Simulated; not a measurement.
## MnRh in space group Pm-3m: the states at the Fermi level

The calculation's input:

```yaml
crystal:
  lattice:
    - [3.044, 0.0, 0.0]
    - [0.0, 3.044, 0.0]
    - [0.0, 0.0, 3.044]
  atoms:
    - { symbol: Mn, position: [0.0, 0.0, 0.0], spin: 4.0 }
    - { symbol: Rh, position: [0.5, 0.5, 0.5] }
basis:
  ecutwfc: 420
kpoints:
  mp_grid: { grid: [14, 14, 14] }
hamiltonian:
  xc: pbe
scf:
  occupations: { method: gaussian, width: 0.05 }
output:
  forces: true
  eigenvalues: true
  eigenstates:
    nscf_kmesh: { grid: [34, 34, 34] }
    top_band: c6
    de_dk: true
    localisation: true
  stress: true
  populations: true
checkpoint:
  write: ck
  compress: false
  write_wavefunctions: false
  write_every: 100000
magnetization:
  spin_polarized: true
```

Command:

```sh
dft run input.yaml --threads 1 --pin off --max-ram 3072MiB --backend cpu --events-out ev --progress --plain --runs-dir out
```

Level of theory: DFT PBE, scalar-relativistic, plane waves, PAW; levels and slopes on a dense k mesh at the converged density. Collinear spin polarisation. Mesh 34×34×34, interpolated with the band slopes. Cell and positions as given, without relaxation.

Part 1: The sheets

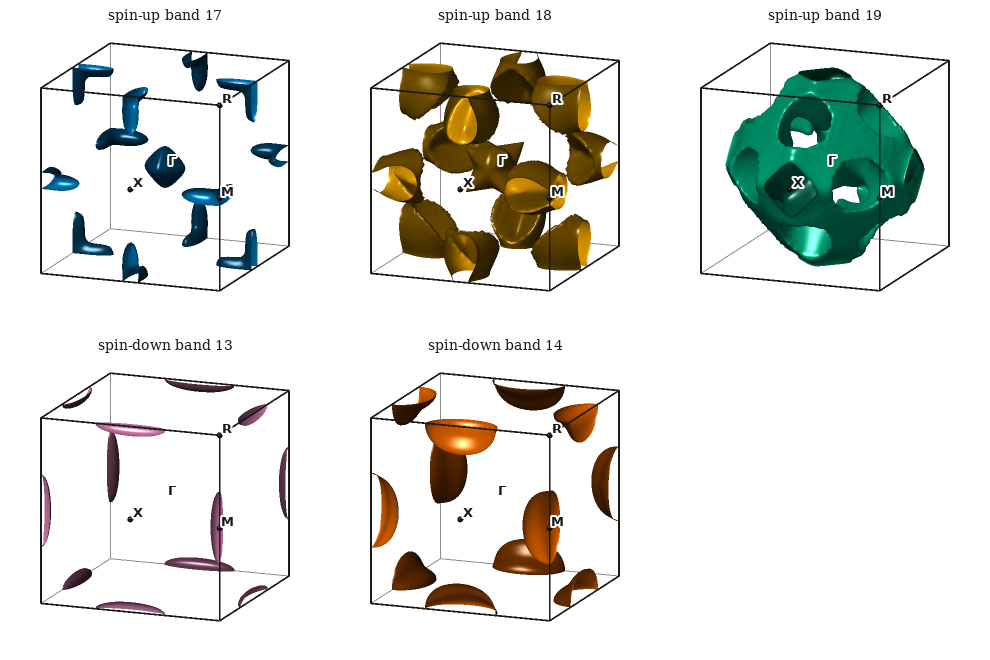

Computed Fermi surface of this crystal. Each panel holds one band. The brighter face of a sheet looks towards empty states.

What does each sheet look like, and where are the electron and hole pockets?

Answer. Five bands cross the Fermi level; this is a three-dimensional metal.

Spin-up band 17: three hole pockets centred at M (each 0.43 % of the zone) and one hole pocket centred at Γ (0.35 % of the zone).
Spin-up band 18: three hole pockets centred at M (each 3.8 % of the zone) and one hole pocket centred at Γ (0.90 % of the zone).
Spin-up band 19: an open electron network that joins neighbouring zones in all directions (19 % of the zone).
Spin-down band 13: three hole pockets centred at M (each 0.23 % of the zone).
Spin-down band 14: three hole pockets centred at M (each 1.4 % of the zone).
A pocket cut by a face of the zone is counted once with the part on the opposite face.

Part 2: The two spins

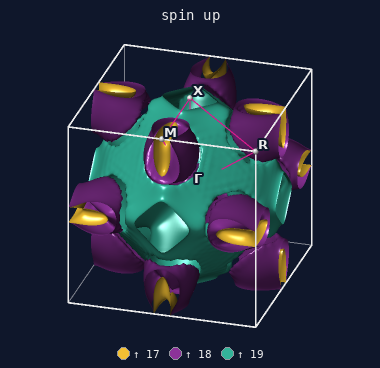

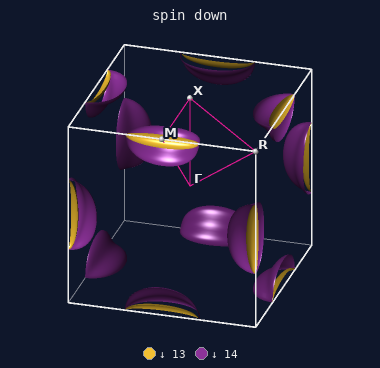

Spin-resolved Fermi surfaces of this crystal; the net moment is 4.1 μB per cell, and spin up is the majority channel.

How do the two spin channels differ at the Fermi level?

Answer. Spin up has three and spin down two bands crossing, with 1.4 and 0.14 states/eV per cell, so (N↑ − N↓)/(N↑ + N↓) = 0.82.

Part 3: Weight on the atoms

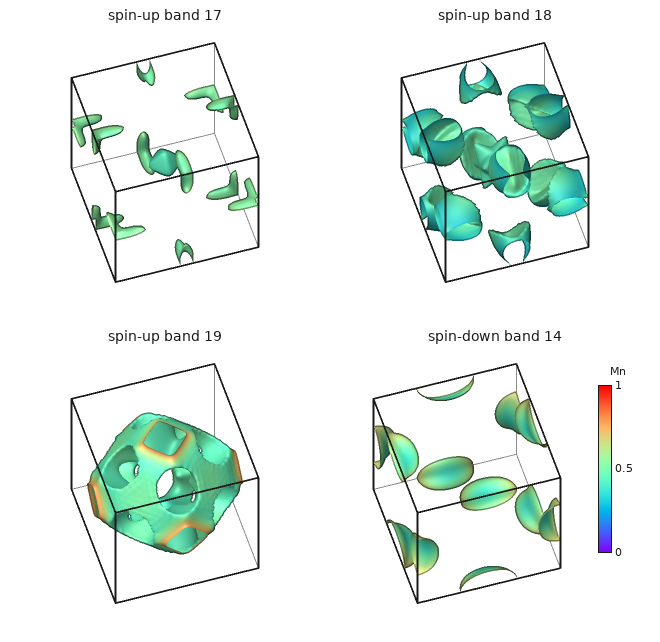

Fermi surface of this crystal (the four sheets of greatest area among five bands), coloured by the weight of the states on Mn (Voronoi cells).

On which elements do the states at the Fermi level lie?

Answer. Spin-up band 17: Mn (51 %) and Rh (49 %). Spin-up band 18: Rh (57 %) and Mn (43 %). Spin-up band 19: Rh (52 %) and Mn (48 %). Spin-down band 14: Mn (56 %) and Rh (44 %).

Part 4: Cuts and bands

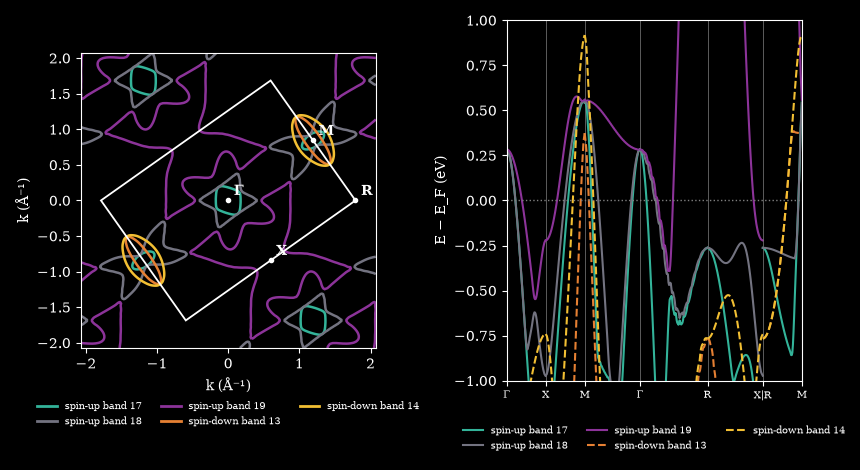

This crystal: cut through the Fermi surface in the plane through Γ, R and M, and the bands that cross the Fermi level.

Give each band's level at the labelled points, in eV from the Fermi level.

Answer.
```tsv
band	Γ	R	M	X
spin-up band 17	+0.28	−0.26	+0.54	below
spin-up band 18	+0.28	−0.26	+0.54	−0.97
spin-up band 19	+0.28	above	+0.56	−0.22
spin-down band 13	below	−0.77	+0.37	below
spin-down band 14	below	−0.77	+0.92	−0.74
```

Negative values are filled states; "above" and "below" lie outside the plotted window.

Part 5: Speeds

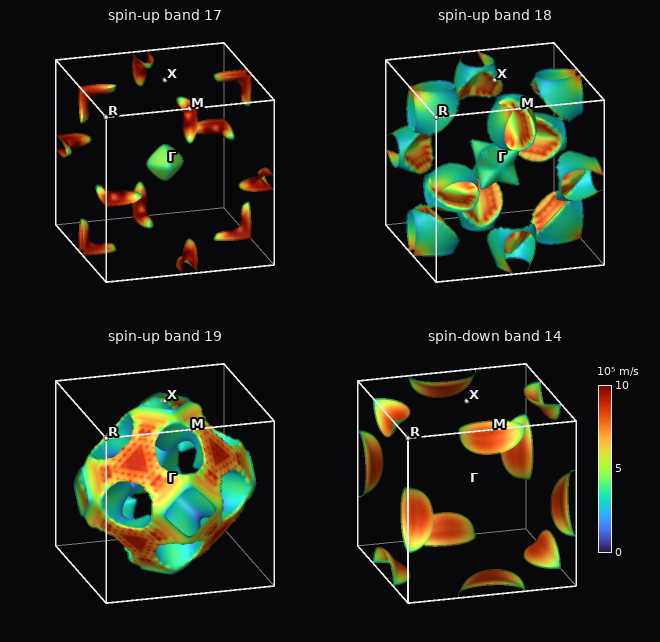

Fermi surface of this crystal (the four sheets of greatest area among five bands), coloured by the Fermi speed.

How fast are the electrons on each sheet?

Answer. Spin-up band 17: 4.0 to 9.8 × 10⁵ m/s over most of the sheet, 6.7 × 10⁵ m/s on average over states. Spin-up band 18: 2.7 to 8.5 × 10⁵ m/s over most of the sheet, 4.2 × 10⁵ m/s on average over states. Spin-up band 19: 2.0 to 9.1 × 10⁵ m/s over most of the sheet, 3.8 × 10⁵ m/s on average over states. Spin-down band 14: 4.0 to 8.5 × 10⁵ m/s over most of the sheet, 6.5 × 10⁵ m/s on average over states.

Which of these bands adds most to the density of states at the Fermi level?

Answer. Spin-up band 19, with 0.77 of 1.5 states/eV per cell.

The run ends with a net moment of 4.1 μB a cell, the order reached from its starting moments, not necessarily the lowest. Spin-orbit coupling is left out; with Rh it can split, shift or remove sheets. Necks and pockets thinner than about two mesh steps aren't resolved, so separate pockets may in truth be joined.

Time for the whole run: 74 s on 1 thread of Arm Neoverse V1, on a shared host, peak memory 0.82 GiB.
